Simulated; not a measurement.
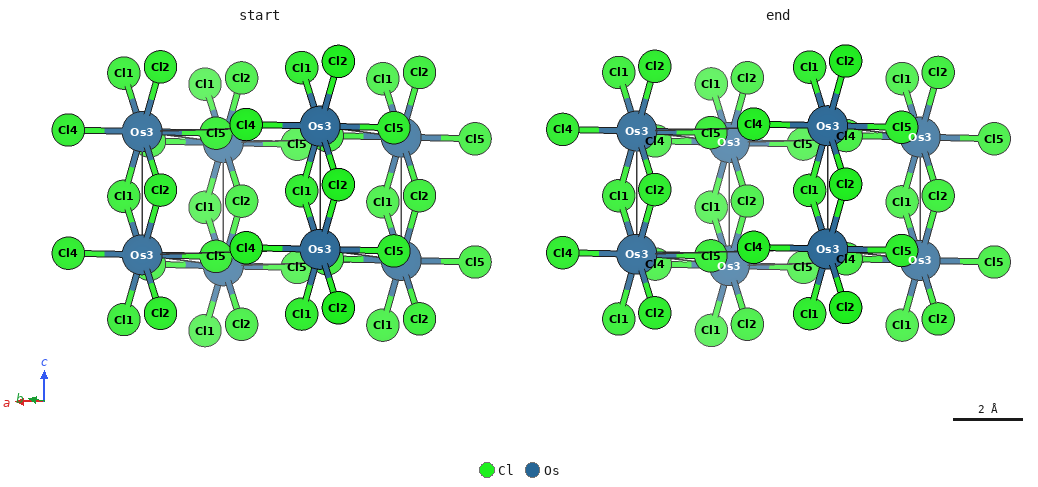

The structure of a crystal of OsCl4 (set up in Cmmm) before (left) and after (right) a relaxation, at one scale.

The picture is a ball-and-stick view of the cell of the calculation, seen from a free direction.

These are results of an electronic-structure code, DFT, PAW plane waves, PBE, not measurements.

The input:
```yaml
crystal:
  lattice:
    - [3.988229, 4.187917, 0.0]
    - [3.988229, -4.187917, 0.0]
    - [0.0, 0.0, -3.581308]
  atoms:
    - { symbol: Cl, position: [0.1894, 0.8106, 0.5] }
    - { symbol: Cl, position: [0.8106, 0.1894, 0.5] }
    - { symbol: Os, position: [0.0, 0.0, 0.0] }
    - { symbol: Cl, position: [0.2852, 0.2852, 0.0] }
    - { symbol: Cl, position: [0.7148, 0.7148, 0.0] }
  symmetry: { tolerance: 0.0003 }
kpoints:
  mp_grid: { grid: [3, 3, 5], shift: [0, 0, 0] }
magnetization:
  spin_polarized: false
scf:
  occupations: { method: tetrahedron }
  convergence: { dr2_threshold: 1.0e-08 }
hamiltonian:
  pseudopotentials: { kind: paw }
  xc: pbe
basis:
  ecutwfc: "550 eV"
output:
  forces: true
  stress: true
  eigenvalues: true
relax:
  max_steps: 40
  cell: {}
```

Command:
```bash
dft run input.yaml --threads 1 --pin off --max-ram 2560MiB --backend cpu --events-out ev --progress --plain --runs-dir out
```

Question: Summarise the run.

Answer: The largest moves relative to the cell, 0.21 Å, are those of Cl4 and Cl5. Cl5 goes along [1 1 0]. Os stays in place. Cell: a = b 5.783 → 6.095 Å (+5.4 %), c 3.581 → 3.582 Å (0.0 %), γ 92.8° → 88.6°. Volume +11.2 %. Near-neighbour distances that change, for instance: Cl1–Os3 2.392 → 2.375 Å, Os3–Cl4 2.275 → 2.280 Å. The space group stays Cmmm (No. 65). After 8 accepted moves (11 points after the start) the energy has fallen by 9.1 meV per atom. The largest force component goes from 0.37 to 0.0055 eV/Å. Pressure: −0.15 GPa at the start and 0.03 GPa at the end. The line search rejected the trial steps at points 6, 8 of the run, counted from 0. At 1 point the geometry stayed and the basis and grid were re-selected for the new cell (energy shift of 0.1 meV per atom at most each time). Cost: 48 s on 1 thread of Arm Neoverse V1, on a shared host, peak memory 0.4 GiB.
